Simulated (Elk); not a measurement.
**Single-point calculation of Ti**

- system: Ti (Im-3m, 1 atom in the cell)
- method: DFT, LDA (Perdew-Zunger), all-electron APW+lo, Dirac cores, scalar-relativistic bands with second-variational spin-orbit coupling (Elk 11.2.3 (patched build))

The structure derives from an entry of the Crystallography Open Database. Its volume is 1.08 times that of the source entry. It belongs to a series of runs on one base structure; here: settings varied at random.

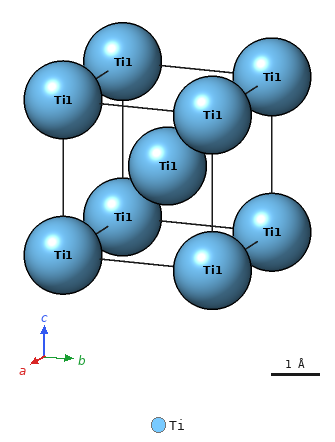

Figure 1. The structure as given in the input (spheres-only view of the cell 2 times as large as that of the calculation, set on its symmetry axes, seen slightly off an axis; atoms are numbered from 1 in the order of the input).

The input (elk.in):
```
tasks
  0
  110
  115

xctype
  2

rgkmax
  6.5

gmaxvr
  14

lmaxapw
  10

lmaxo
  8

lmaxi
  4

nrmtscf
  1

nempty
  6

epspot
  1e-05

epsengy
  0.0001

maxscl
  60

swidth
  0.001

stype
  0

lradstp
  4

mixtype
  3

hmaxvr
  6

tforce
  .true.

spinorb
  .true.

sppath
  './'

avec
  -3.18162287115 3.18162287115 3.18162287115
  3.18162287115 -3.18162287115 3.18162287115
  3.18162287115 3.18162287115 -3.18162287115

atoms
  1
  'Ti.in'
  1
  0.000000000000 0.000000000000 0.000000000000   0.000 0.000 0.000

ngridk
  11 11 11
```

Run on 1 thread of Arm Neoverse V1, 24 GiB of memory available, shared host.

Launched with:
```bash
OMP_NUM_THREADS=1 elk
```

Standard output:
```
┌─────────────────────────────────┐
│ Elk code version 11.2.3 started │
└─────────────────────────────────┘

┌──────────────────┐
│ Current task : 0 │
└──────────────────┘

Warning(chksvso): spin-orbit splittings by the second variation are low, by 9 per cent in xenon's
 p shell and 22 in radon's: local-orbitals by j (lorbdm 7 and 8, zora) mend levels alone

Error(init0): requested spin-polarised run with spin-unpolarised
 exchange-correlation functional
```

Outcome:

```json
{"quantity": "outcome", "value": "refused by the program"}
{"quantity": "space group (tolerance 0.01 Å)", "value": "Im-3m (229)"}
```

What went wrong:

The program refused the input: “Error(init0): requested spin-polarised run with spin-unpolarised exchange-correlation functional”

The Elk run behind this lasted 0.02 s of wall time on one thread of Arm Neoverse V1. The machine was shared with other jobs.
